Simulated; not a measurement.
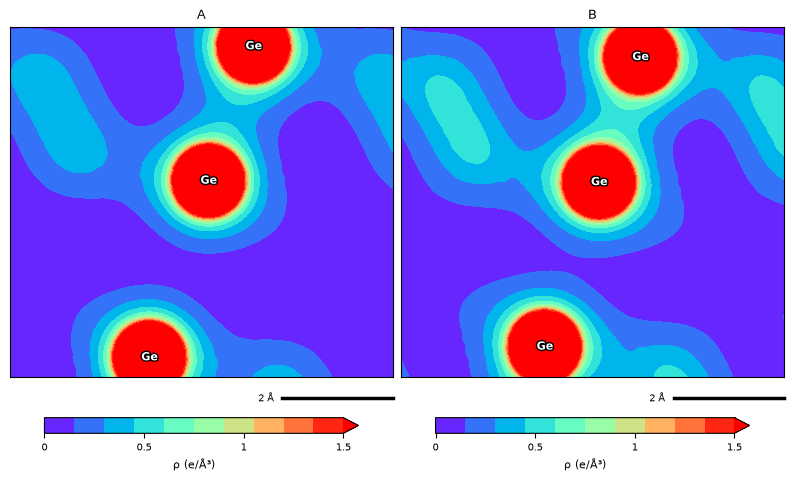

Ge. The valence charge density (pseudo) of two cells that differ in size and shape, on the (011̄) plane of each (indices in the axes of the calculation cell), at one length scale and on one colour scale; one has 18.6 and the other 22.5 Å³ an atom.

Method: DFT LDA, scalar-relativistic, plane waves, PAW.

Core electrons are frozen (PAW), and the valence fields are smoothed inside the atomic spheres.

The larger cell:

```
Ge
1.0
     5.12410    2.95840    1.98253
    -5.12410    2.95840    1.98253
     0.00000   -5.91680    1.98253
Ge
8
Direct
  0.71604 0.71604 0.71604
  0.28396 0.28396 0.28396
  0.02894 0.72536 0.53229
  0.53229 0.02894 0.72536
  0.72536 0.53229 0.02894
  0.97106 0.27464 0.46771
  0.46771 0.97106 0.27464
  0.27464 0.46771 0.97106
```

The smaller cell: a = 5.875 Å, b = 5.875 Å, c = 5.875 Å, α = 110.63°, β = 110.63°, γ = 110.63°.

> Which panel shows the smaller cell, and what does the compression change?

Panel B is the smaller cell, by 17 % in volume. From the larger cell to the smaller, Ge–Ge goes from 2.57 to 2.39 Å, and the density at its midpoint from 0.41 to 0.55 e/Å³; the pressure goes from −7 to 7 GPa.

PAW datasets: the set soft_1.

Timing: of two timed runs behind this (LDA single point; inputs of 8 atoms), the shorter took 9.5 s of wall time and the longer 64 s, on 4 threads of AMD EPYC 9R45 (Zen 5) or Arm Neoverse N1. Launch command: `dft run input.yaml --threads 4 --pin off --max-ram 8192MiB --backend cpu --events-out ev --progress --plain --runs-dir out`. The hosts were shared, so the times are rough. The program was a development build.
